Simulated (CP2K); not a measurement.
## A series of single points on Hf

System: Hf (Fm-3m, 1 atom in the cell).
Method: Kohn-Sham DFT of a periodic cell, PBEsol, GTH-PBE with UZH-TZVP basis, no spin polarisation (CP2K 2026.2).

The 6 runs differ only in the geometry, by an even scaling of the cell at fixed fractional positions. The structure derives from an entry of the Crystallography Open Database.

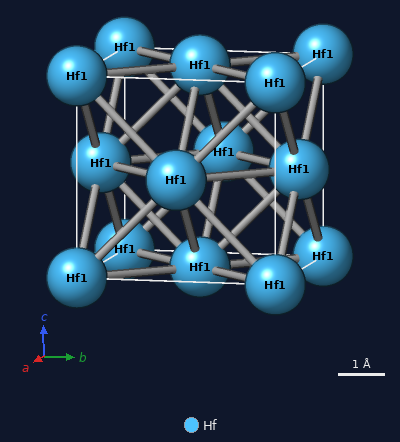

Figure 1. The structure of run 4 (ball-and-stick view of the cell 4 times as large as that of the calculation, set on its symmetry axes, seen slightly off an axis; atoms are numbered from 1 in the order of the input).

## Input of run 4
```
&GLOBAL
  PROJECT hf_eos
  RUN_TYPE ENERGY_FORCE
  PRINT_LEVEL LOW
&END GLOBAL
&FORCE_EVAL
  METHOD QS
  STRESS_TENSOR ANALYTICAL
  &DFT
    BASIS_SET_FILE_NAME BASIS_MOLOPT_UZH
    POTENTIAL_FILE_NAME POTENTIAL_UZH
    WFN_RESTART_FILE_NAME previous-RESTART.kp
    &MGRID
      CUTOFF 450
      REL_CUTOFF 60
      NGRIDS 5
    &END MGRID
    &QS
      METHOD GPW
      EPS_DEFAULT 1.0E-9
    &END QS
    &KPOINTS
      SCHEME MONKHORST-PACK 10 10 10
      GAMMA_CENTERED T
      SYMMETRY T
      SYMMETRY_BACKEND SPGLIB
    &END KPOINTS
    &SCF
      SCF_GUESS RESTART
      EPS_SCF 1.0E-6
      MAX_SCF 100
      ADDED_MOS 11
      CHOLESKY OFF
      EPS_EIGVAL 1.0E-7
      &DIAGONALIZATION ON
        ALGORITHM STANDARD
      &END DIAGONALIZATION
      &MIXING ON
        METHOD BROYDEN_MIXING
        ALPHA 0.4
        BETA 1.5
        NBUFFER 8
      &END MIXING
      &SMEAR ON
        METHOD FERMI_DIRAC
        ELECTRONIC_TEMPERATURE [K] 1160.452
      &END SMEAR
    &END SCF
    &XC
      &XC_FUNCTIONAL
        &GGA_X_PBE_SOL
        &END GGA_X_PBE_SOL
        &GGA_C_PBE_SOL
        &END GGA_C_PBE_SOL
      &END XC_FUNCTIONAL
    &END XC
    &PRINT
      &KPOINTS ON
      &END KPOINTS
      &MULLIKEN ON
      &END MULLIKEN
      &MO ON
        ENERGIES T
        OCCUPATION_NUMBERS T
        &EACH
          QS_SCF 0
        &END EACH
        ADD_LAST NUMERIC
      &END MO
    &END PRINT
  &END DFT
  &SUBSYS
    &CELL
      A 3.1603464635 0.0000000000 0.0000000000
      B 1.5801732317 2.7369403221 0.0000000000
      C 1.5801732317 0.9123134407 2.5804120820
      PERIODIC XYZ
    &END CELL
    &COORD
      SCALED
      Hf  0.0000000000 0.0000000000 0.0000000000
    &END COORD
    &KIND Hf
      BASIS_SET TZVP-MOLOPT-PBE-GTH-q12
      POTENTIAL GTH-PBE-q12
    &END KIND
    &PRINT
      &ATOMIC_COORDINATES ON
      &END ATOMIC_COORDINATES
      &CELL ON
      &END CELL
    &END PRINT
  &END SUBSYS
  &PRINT
    &FORCES ON
    &END FORCES
    &STRESS_TENSOR ON
    &END STRESS_TENSOR
  &END PRINT
&END FORCE_EVAL
```

Command:
```bash
OMP_NUM_THREADS=1 cp2k.psmp -i hf_eos.inp -o hf_eos.out
```

Run 2 differs from it as follows:
```diff
-      A 3.1603464635 0.0000000000 0.0000000000
-      B 1.5801732317 2.7369403221 0.0000000000
-      C 1.5801732317 0.9123134407 2.5804120820
+      A 3.0971225002 0.0000000000 0.0000000000
+      B 1.5485612500 2.6821867638 0.0000000000
+      C 1.5485612500 0.8940622546 2.5287899321
```

## Results, with one run withheld

```tsv
run	volume per atom (Å³)	free energy per atom, from the lowest run given (meV)	pressure (GPa)
1	20.569	23.44	6.91
2	21.007	?	?
3	21.444	0.00	1.83
4	22.320	1.81	−2.39
5	22.757	10.90	−4.23
6	23.195	24.80	−5.92
```

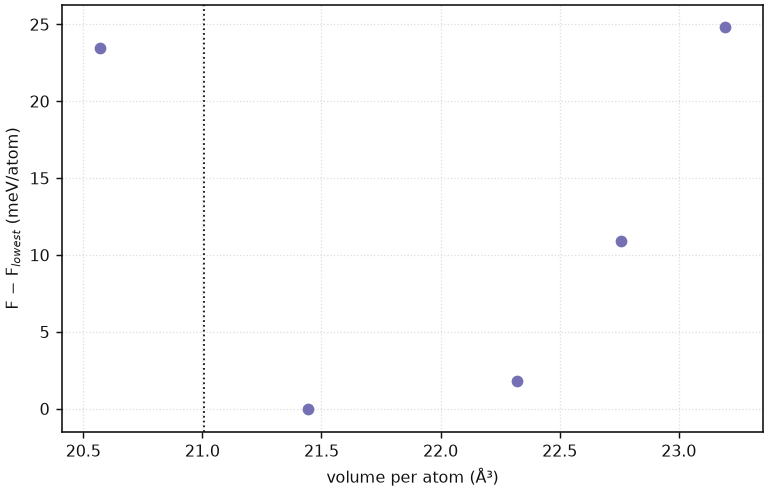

Figure 2. Free energy per atom of the runs given; the dotted line marks run 2.

Fit the runs given and predict run 2.

A cubic polynomial in V^(−2/3) (the Birch–Murnaghan form), fitted to the 5 runs given, misses them by at most 0.01 meV per atom. With x = V^(−2/3) − 0.12728 Å⁻², it reads F = −1.367 − 1671.1 x + 1.0016e+06 x² − 2.2395e+06 x³ (meV per atom). At run 2 it gives 8.26 meV per atom, and the run itself gives 7.82. The slope of the fit gives a pressure −dF/dV of 4.25 GPa there, and the run prints 4.19 GPa. The two needn't agree exactly: the fit is approximate, and the printed stress carries an error of its own. The fit has its minimum at 21.807 Å³ per atom, where V d²F/dV² gives 107 GPa: the bulk modulus at this level, since symmetry fixes the shape and the positions.

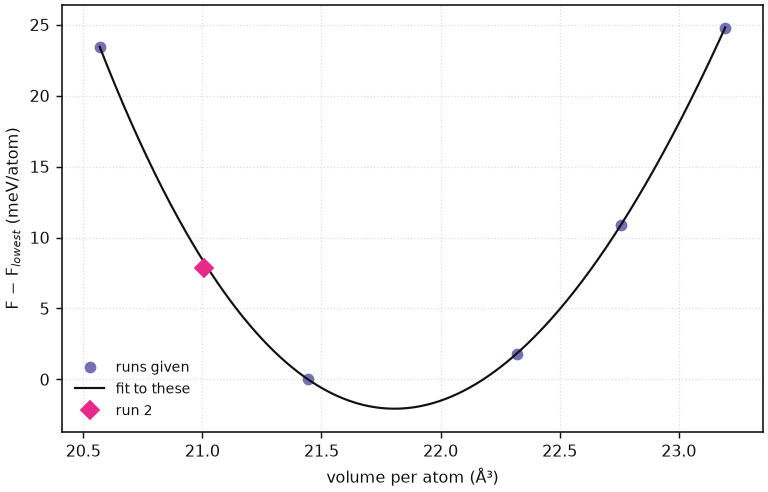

Figure 3. The fit and the withheld run.

## Some lines of the output (run 2)
```
[...]
 CELL| Volume [angstrom^3]:                                            21.006812
 CELL_REF| Volume [angstrom^3]:                                        21.006812
                        Smear method:                                FERMI_DIRAC
  Step     Update method      Time    Convergence         Total energy    Change
  Fermi energy:                                                 0.40170666883880
  Total energy:                                               -49.21403191255305
  Total energy (extrapolated to T->0):                        -49.21321322126303
 MO| E(Fermi):            0.401707 a.u.         10.930994 eV
```

Notes: Spin–orbit coupling is left out, which matters for Hf.

Run times: 6 timed runs behind this (PBEsol single point) took 32 to 38 s of wall time each (median 34 s), on one thread of Arm Neoverse V2. The hosts were shared with other jobs.
